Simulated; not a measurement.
SrIr₂

```yaml
crystal:
  lattice:
    - [7.42253, 0.00000, 0.00000]
    - [0.00000, 7.42253, 0.00000]
    - [0.00000, 0.00000, 7.42253]
  atoms:
    - { symbol: Sr, position: [0.50000, 0.00000, 0.00000] }
    - { symbol: Sr, position: [0.00000, 0.50000, 0.00000] }
    - { symbol: Sr, position: [0.00000, 0.00000, 0.50000] }
    - { symbol: Sr, position: [0.50000, 0.50000, 0.50000] }
    - { symbol: Sr, position: [0.75000, 0.25000, 0.25000] }
    - { symbol: Sr, position: [0.25000, 0.75000, 0.25000] }
    - { symbol: Sr, position: [0.25000, 0.25000, 0.75000] }
    - { symbol: Sr, position: [0.75000, 0.75000, 0.75000] }
    - { symbol: Ir, position: [0.12500, 0.12500, 0.12500] }
    - { symbol: Ir, position: [0.62500, 0.62500, 0.12500] }
    - { symbol: Ir, position: [0.62500, 0.12500, 0.62500] }
    - { symbol: Ir, position: [0.12500, 0.62500, 0.62500] }
    - { symbol: Ir, position: [0.12500, 0.37500, 0.37500] }
    - { symbol: Ir, position: [0.62500, 0.87500, 0.37500] }
    - { symbol: Ir, position: [0.62500, 0.37500, 0.87500] }
    - { symbol: Ir, position: [0.12500, 0.87500, 0.87500] }
    - { symbol: Ir, position: [0.37500, 0.37500, 0.12500] }
    - { symbol: Ir, position: [0.87500, 0.87500, 0.12500] }
    - { symbol: Ir, position: [0.87500, 0.37500, 0.62500] }
    - { symbol: Ir, position: [0.37500, 0.87500, 0.62500] }
    - { symbol: Ir, position: [0.37500, 0.12500, 0.37500] }
    - { symbol: Ir, position: [0.87500, 0.62500, 0.37500] }
    - { symbol: Ir, position: [0.87500, 0.12500, 0.87500] }
    - { symbol: Ir, position: [0.37500, 0.62500, 0.87500] }
```

Space group Fd-3m; changed on purpose from its base cell (volume × 0.88); computed pressure about 26 GPa in this cell; computed without spin polarisation.

Theory: DFT PBE, scalar-relativistic, plane waves, PAW.

Question: What can the converged valence pseudo-density and electron localisation function tell about the bonding?

Answer: Ir–Ir (2.62 Å): ρ is about 0.51 e/Å³ halfway; the ELF is about 0.35 at the midpoint.
Sr–Ir (3.08 Å): the density is about 0.2 e/Å³ at the midpoint; the ELF is about 0.20 at the midpoint (no shared electron pair shows on this line).
Sr–Sr (3.21 Å): ρ at the midpoint is about 0.08 e/Å³; the ELF is about 0 at the midpoint (no localised pair shows between them).

Question: Does the calculation make it a metal, or give it a gap?

Answer: It has no gap at the Fermi level in this calculation.

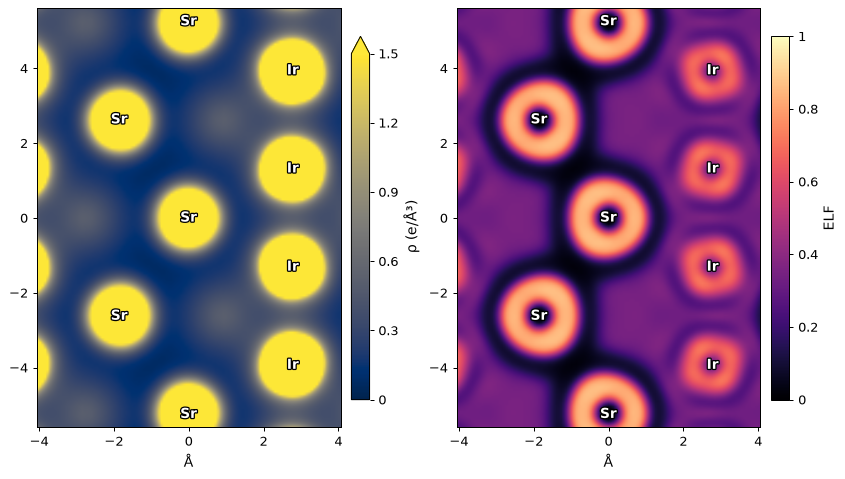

Computed valence pseudo-density and electron localisation function on the (110) plane of the conventional cell, in this order. 

Core electrons are frozen (PAW), and the valence fields are smoothed inside the atomic spheres.

Run time: the PBE single point behind this (6 atoms in its input) needed 4.4 s (wall time) on 2 threads of Arm Neoverse V2, with a peak memory of 0.44 GiB. The command was `dft run input.yaml --threads 2 --pin off --max-ram 5120MiB --backend cpu --events-out ev --progress --plain --runs-dir out`. The host was shared, and the program was a development build.
